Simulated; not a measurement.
Run report: MoS$_{2}$, single-point calculation

- system: MoS$_{2}$ (6 atoms in the cell)
- method: DFT PBE+D3(BJ), scalar-relativistic, plane waves, PAW, PAW set soft_1, no spin polarisation

The structure derives from a Materials Project entry. Figures and captions count atoms from 1; the log counts them from 0 in places.

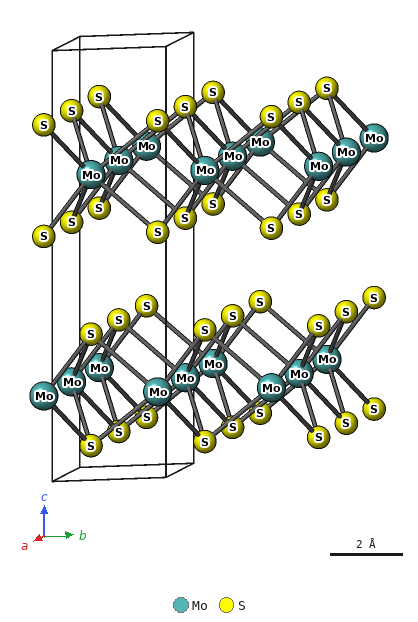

The structure as given in the input (ball-and-stick view of the cell of the calculation, repeated 3 × 3 × 1, seen slightly off an axis). Near neighbours in the crystal (not all of them lie inside the picture): Mo has 6 S at 2.47 Å; S has 3 Mo at 2.47 Å.

Summary:

```json
{"quantity": "outcome", "value": "converged"}
{"quantity": "space group (tolerance 0.01 Å)", "value": "P6₃/mmc (194)"}
{"quantity": "electrons treated", "value": "52"}
{"quantity": "free energy", "value": "−13527.6667 eV"}
{"quantity": "Fermi energy", "value": "10.293 eV"}
{"quantity": "gap on the k-point mesh", "value": "0.50 eV"}
{"quantity": "pressure", "value": "−11.69 GPa"}
{"quantity": "largest force (length of the vector)", "value": "0.836 eV/Å"}
{"quantity": "hardware", "value": "4 threads of Arm Neoverse V1, 24 GiB of memory available, shared host"}
{"quantity": "wall time", "value": "5 s (CPU time 19 s)"}
{"quantity": "peak memory", "value": "0.52 GiB"}
```

Remarks:

The cell is under a tension of 11.7 GPa at this level, so it is not at its volume of zero pressure.

Input file:
```yaml
crystal:
  lattice:
    - [3.3068, 0.0, 0.0]
    - [-1.6534, 2.8637728052, 0.0]
    - [0.0, 0.0, 12.0957854159]
  atoms:
    - { symbol: Mo, position: [0.6666666667, 0.3333333333, 0.2501439769] }
    - { symbol: Mo, position: [0.3333333333, 0.6666666667, 0.7498560231] }
    - { symbol: S, position: [0.3333333333, 0.6666666667, 0.3795985159] }
    - { symbol: S, position: [0.6666666667, 0.3333333333, 0.8793132861] }
    - { symbol: S, position: [0.3333333333, 0.6666666667, 0.1206867139] }
    - { symbol: S, position: [0.6666666667, 0.3333333333, 0.6204014841] }
basis:
  ecutwfc: 420
kpoints:
  mp_grid: { grid: [12, 12, 4] }
hamiltonian:
  xc: pbe
  pseudopotentials: { kind: paw, paw: { folder: soft_1 } }
  dispersion: d3bj
scf:
  occupations: { method: gaussian, width: 0.05 }
output:
  forces: true
  stress: true
  eigenvalues: true
  write_density: true
  write_potential: true
  elf: true
  volumetric_format: npy
```

Launched with:
```bash
dft run input.yaml --threads 4 --pin off --max-ram 8192MiB --backend cpu --events-out ev --progress --plain --runs-dir out
```

The program's output:
```
Engine: dft, aarch64-unknown-linux-gnu
Pseudopotentials: kind: paw
Pseudopotential: Mo, paw, valence charge 14, recommended cutoff 420 eV (normal), [file]
Pseudopotential: S, paw, valence charge 6, recommended cutoff 420 eV (normal), [file]
Functional definition: PBE
  parameter kappa = 0.804
  parameter beta = 0.06672455060314922
  exchange = pbe_x(kappa = kappa, mu = beta*pi^2/3)
  correlation = pbe_c(beta = beta)
Crystal: 6 atoms, lattice volume = 114.546 Å³
Basis set: ecut = 420 eV, 2261 PW (Γ), exchange–correlation on 48×48×162 points (8 copies of the dense FFT grid, shifted against one another)
Bands: 32, of which v1, the nominal top of the filled ones, is band 26 counted from 1 (25 counted from 0)
Symmetry: 12 space group operations
Space group: P-3m1 (ITA 164), of the structure as read, at distance tolerance 4.9e-5 Å
k-points: 69 of 576
Non-local potential: Mo, projectors of the file, l = 0: 3, l = 1: 2, l = 2: 2, l = 3: 1
Non-local potential: S, projectors of the file, l = 0: 2, l = 1: 2, l = 2: 1
PAW form: soft (Blöchl's): semilocal exchange-correlation on the pseudo side does not see the compensation charge
PAW one-centre angular grid: Mo, 590 points (default); XC on 64 Gauss nodes
PAW one-centre angular grid: S, 110 points (default); XC on 64 Gauss nodes
Initial density: superposition of atomic densities (chi_scale 0.1, normalization cell, long waves kept (reshape's long-wave potential 0.06 eV rms))
Initial wavefunctions: pseudopotential atomic-orbital guess
Functional: x = pbe(κ = 0.804, μ = 0.2195149727645171), c = pbe(β = 0.06672455060314922)
SCF iter   1: F=—  HF=-13529.207075 eV  |F-HF|=—  |Δ(HF+E_count)|=         —  Δρ=6.31e-2  dr2=6.03e0  ethr=3.10e-3  ⟨swp⟩=8.3  Hψ=11067  notcnv=0
preconditioner: auto → Resta (q_TF=auto, 2.392 Å⁻¹)  ε∞=8.1  [insulator: Δε(μ)=0.444 eV  Ē_g=7.788 eV  σ=0.050 eV  W_gap=1.00  n_scr=26 (ndim 8)  ℏωp=20.8 eV  f_vac=0.001  D(μ)=0.00/eV (n_scr^D=0)  ε∞_Penn≈8.1]
SCF iter   2: F=—  HF=-13527.992886 eV  |F-HF|=—  |Δ(HF+E_count)|=    1.21e0  Δρ=3.13e-2  dr2=1.32e0  ethr=3.10e-3  ⟨swp⟩=2.5  Hψ=4194  notcnv=0  defer=102
SCF iter   3: F=—  HF=-13527.667202 eV  |F-HF|=—  |Δ(HF+E_count)|=   3.26e-1  Δρ=6.00e-3  dr2=5.98e-2  ethr=2.53e-3  ⟨swp⟩=2.1  Hψ=3434  notcnv=0  defer=102
SCF iter   4: F=—  HF=-13527.664954 eV  |F-HF|=—  |Δ(HF+E_count)|=   2.25e-3  Δρ=1.65e-3  dr2=4.95e-3  ethr=1.15e-4  ⟨swp⟩=2.2  Hψ=3681  notcnv=0  defer=101
SCF iter   5: F=—  HF=-13527.666522 eV  |F-HF|=—  |Δ(HF+E_count)|=   1.57e-3  Δρ=7.59e-4  dr2=1.29e-3  ethr=9.52e-6  ⟨swp⟩=2.7  Hψ=4139  notcnv=0  defer=101
SCF iter   6: F=—  HF=-13527.666675 eV  |F-HF|=—  |Δ(HF+E_count)|=   1.54e-4  Δρ=1.47e-4  dr2=3.49e-5  ethr=2.49e-6  ⟨swp⟩=2.0  Hψ=3082  notcnv=0  defer=101
SCF iter   7: F=—  HF=-13527.666704 eV  |F-HF|=—  |Δ(HF+E_count)|=   2.84e-5  Δρ=2.88e-5  dr2=1.00e-6  ethr=6.70e-8  ⟨swp⟩=2.2  Hψ=3692  notcnv=0  defer=100
SCF iter   8: F=-13527.666707 eV  HF=-13527.666707 eV  |F-HF|=7.91e-8  |Δ(HF+E_count)|=   3.36e-6  Δρ=4.85e-6  dr2=2.64e-8  ethr=1.92e-10  ⟨swp⟩=17.3  Hψ=19543  notcnv=0
SCF 1 converged in 8 iterations: F = -13527.666707 eV  dr2 = 2.64e-8
  greatest PAW one-centre occupation: 0.999 electrons in one spin orbital (limit 2), on the Mo atom at site 1 (counted from 0), in its partial waves of l = 0
```

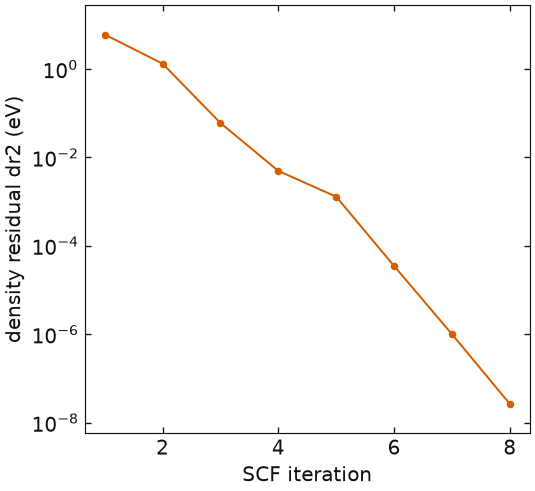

Convergence of the self-consistent field: density residual dr2 against the SCF iteration. The residual falls at every step.

```
SCF converged after 8 iterations
Free energy (F): -13527.666707 eV
Harris-Foulkes:  -13527.666707 eV  (|F-HF|=7.91e-8)
Internal energy: -13527.666707 eV  (E = F + TS)
E sigma→0 (E₀):  -13527.666707 eV
Fermi energy:    10.292965 eV
--- Per-component energies (eV) ---
  E_band       = -358.477461
  E_kinetic    = 1255.055550
  E_local      = -3778.837307  (includes V_loc(G=0)·N_el)
  E_nonlocal   = 433.347217
  E_hartree    = 1426.374099
  E_xc         = -703.944577
  E_vxc        = -764.849313  (∫ρ·V_xc dr)
  E_paw        = -8856.395430  (= ΣΔE_a)
  E_vpaw       = -355.940531  (= ΣTr[D̂ρ^β])
  E_aug_tail   = 0.000101  (compensation charges beyond the density's cutoff)
  E_ewald      = -3300.892667
  E_disp       = -2.373694  (pairwise vdW)
  E_smearing   = -0.000000  (= −TS)
  E_closure    = 0.000000  (closes the sum)
  Σ components = -13527.666707   (vs F -13527.666707, Δ=0.00e0)
--- Forces (eV/Å), atoms counted from 1 ---
  atom   1  Mo     0.00000000     0.00000000    -0.00121248
  atom   2  Mo    -0.00000000    -0.00000000     0.00121248
  atom   3  S     -0.00000000     0.00000000    -0.83590181
  atom   4  S     -0.00000000    -0.00000000    -0.83343085
  atom   5  S      0.00000000     0.00000000     0.83343085
  atom   6  S      0.00000000    -0.00000000     0.83590181
  max |Σ_I F_I| component: 1.04e-17 eV/Å
--- Stress (GPa, compression-positive) ---
      -13.816900       0.000000       0.000000
        0.000000     -13.816900       0.000000
        0.000000       0.000000      -7.446284
  P = ⅓ Tr σ = -11.6934 GPa (-116.934 kbar)
--- Band table (eV; the first three rows and the last of 69) ---
  k-point 0: bands = ["-51.7547", "-51.7547", "-25.8044", "-25.8043", "-25.7146", "-25.7146", "-25.7146", "-25.7146", "-4.6077", "-4.2804", "-3.5014", "-2.9813", "3.4359", "4.6325", "6.6399", "6.6399", "6.6635", "6.6635", "6.7275", "7.6204", "7.6204", "7.6931", "7.6931", "9.1244", "9.1608", "10.0477", "11.6636", "11.6636", "11.7000", "11.7000", "11.8009", "11.8009"]
  k-point 1: bands = ["-51.7547", "-51.7547", "-25.8044", "-25.8043", "-25.7146", "-25.7146", "-25.7146", "-25.7146", "-4.5726", "-4.3491", "-3.4061", "-3.0464", "3.5680", "4.3808", "6.6431", "6.6431", "6.6598", "6.6598", "7.0603", "7.6311", "7.6311", "7.6825", "7.6825", "8.5011", "9.6028", "10.0093", "11.6633", "11.6633", "11.6826", "11.6826", "11.8456", "11.8456"]
  k-point 2: bands = ["-51.7547", "-51.7547", "-25.8044", "-25.8044", "-25.7146", "-25.7146", "-25.7146", "-25.7146", "-4.4766", "-4.4741", "-3.2150", "-3.2119", "3.9225", "3.9278", "6.6512", "6.6512", "6.6514", "6.6514", "7.6566", "7.6566", "7.6571", "7.6571", "7.7536", "7.7588", "9.8746", "9.8784", "11.6667", "11.6667", "11.6672", "11.6672", "11.9268", "11.9268"]
  k-point 68: bands = ["-51.7301", "-51.7301", "-25.8994", "-25.8994", "-25.8704", "-25.8704", "-25.7512", "-25.7512", "-2.7198", "-2.7198", "-2.5031", "-2.5031", "4.2925", "4.2941", "4.9305", "4.9305", "5.4859", "5.4879", "5.5664", "5.5664", "6.7627", "6.7627", "7.2945", "7.2945", "9.1709", "9.1718", "10.5519", "10.5519", "12.2035", "12.2079", "12.3558", "12.3558"]
```

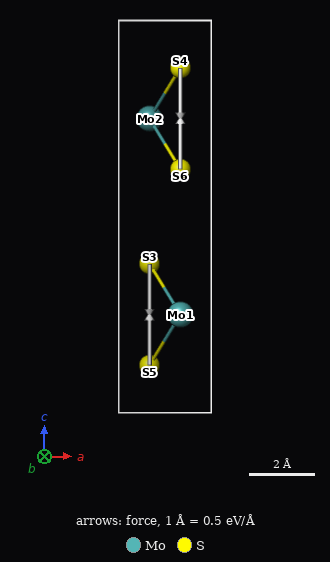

Forces on the atoms as white arrows (ball-and-stick view of the cell of the calculation, along the b axis; atoms are numbered from 1 in the order of the input); the smallest are left out. The largest act on S3, S6 (0.84 eV/Å); S4, S5 (0.83 eV/Å). The geometry is not a stationary point of this energy.

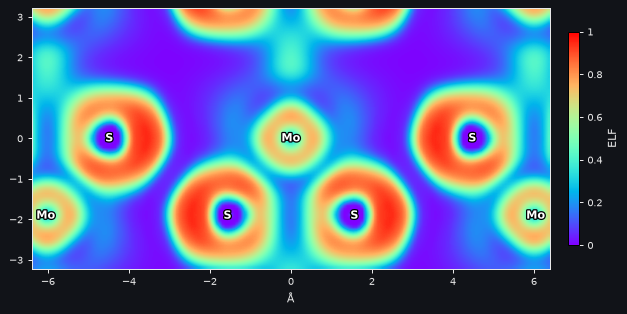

Electron localisation function on the (110) plane of the conventional cell. Atoms in the plane: Mo and S. Mo–S (2.47 Å): the ELF is about 0.45 at the midpoint. The strong features right at Mo lie inside the PAW spheres (semicore, d or f shells) and say nothing about bonding. The fields are those of the smooth PAW valence density.

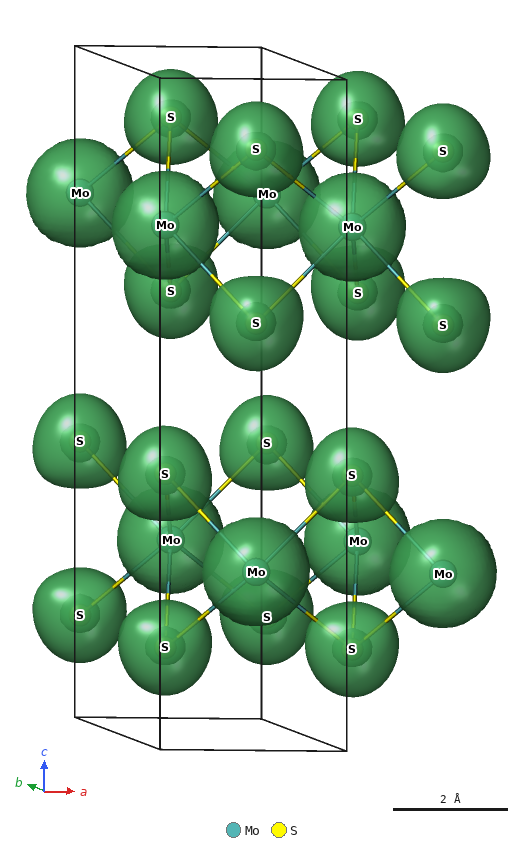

Isosurface of the valence electron density at 0.8 e/Å³ (green), seen slightly off an axis. Sticks mark near contacts. The outline is the cell set on symmetry axes. At this value the density breaks into separate islands; it holds about 55 % of the electrons treated as valence (semicore included). It is pinched off along the Mo–S (2.47 Å) contacts. On the grid the lowest density along these lines, outside the cores, is 0.54 e/Å³ (Mo–S, 2.47 Å).
